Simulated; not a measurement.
```xyz
32
Lattice="-5.7279 5.7279 -5.7279 -5.7279 -5.7279 5.7279 5.7279 5.7279 5.7279" Properties=species:S:1:pos:R:3 pbc="T T T"
Ti   -5.7279    2.8640    2.8640
Al   -5.7044   -0.0088    5.7367
Al   -2.8552    2.8404    5.7367
Al    0.0000    2.8640    2.8640
Al    2.8552    5.7367    2.8875
Al   -5.7279   -2.8640    2.8640
Al   -5.7044    5.7367   -0.0088
Al    2.8552    2.8875    5.7367
Al   -0.0235    0.0088    0.0088
Al   -8.6006    2.8404   -0.0088
Al   -2.8552    5.7367    2.8404
Al   -5.7279    2.8640   -2.8640
Al   -8.6006   -0.0088    2.8404
Al   -0.0235    5.7191    5.7191
Al   -2.8552    2.8875   -0.0088
Al   -2.8552   -0.0088    2.8875
As    4.2611    4.3308    4.3308
As   -1.4208    7.1711    1.4246
As    1.4208   10.0126    1.4246
As   -1.4393    4.2847    4.2847
As   -4.3072    1.4432   -1.4246
As   -7.1487   -1.4246    4.2847
As   -1.4208    1.4246    7.1711
As   -4.3072   -1.4246    1.4432
As   -1.4393    1.4432    1.4432
As    1.4393    4.2847    1.4432
As    1.4208    1.4246   10.0126
As   -7.1487    4.2847   -1.4246
As    1.4393    1.4432    4.2847
As   -7.1948    1.3971    1.3971
As   -4.2611    4.3308    1.3971
As   -4.2611    1.3971    4.3308
```

Spin-polarised.

These are results of DFT PBE, scalar-relativistic, plane waves, PAW, not measurements.

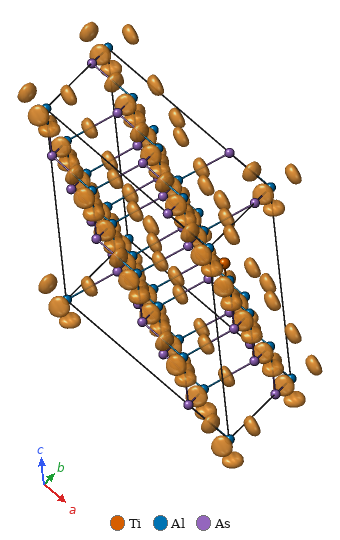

TiAl$_{15}$As$_{16}$ (cell charge −1, with a compensating background) (cell with a defect). Isosurface of the ELF at 0.85 (orange), seen slightly off an axis. Only the valence region is drawn (cores and ρ < 0.01 e/Å³ removed). Sticks mark near contacts.

Core electrons are frozen (PAW), and the valence fields are smoothed inside the atomic spheres.

> Identify the bonds, lone pairs and shells in this picture.

The ELF exceeds this value in 60 regions between bonded Al–As atoms (shared pairs), counted in one cell of 32 atoms. Any copies at cell faces, edges or corners count once.

Values along some short contacts:
Al–As (2.46 Å): the ELF peaks at about 0.90 between the atoms (a shared electron pair). Ti–As (2.54 Å): the ELF peaks at about 0.80 between the atoms.

Run time: a run of the PBE relaxation behind this (32 atoms in its input) needed 53 s of wall time on 4 threads of Arm Neoverse V2, with a peak memory of 2.7 GiB. Command: `dft run input.yaml --threads 4 --pin off --max-ram 6144MiB --backend cpu --events-out ev --progress --plain --runs-dir out`. The host was shared with other jobs. The program was a development build.
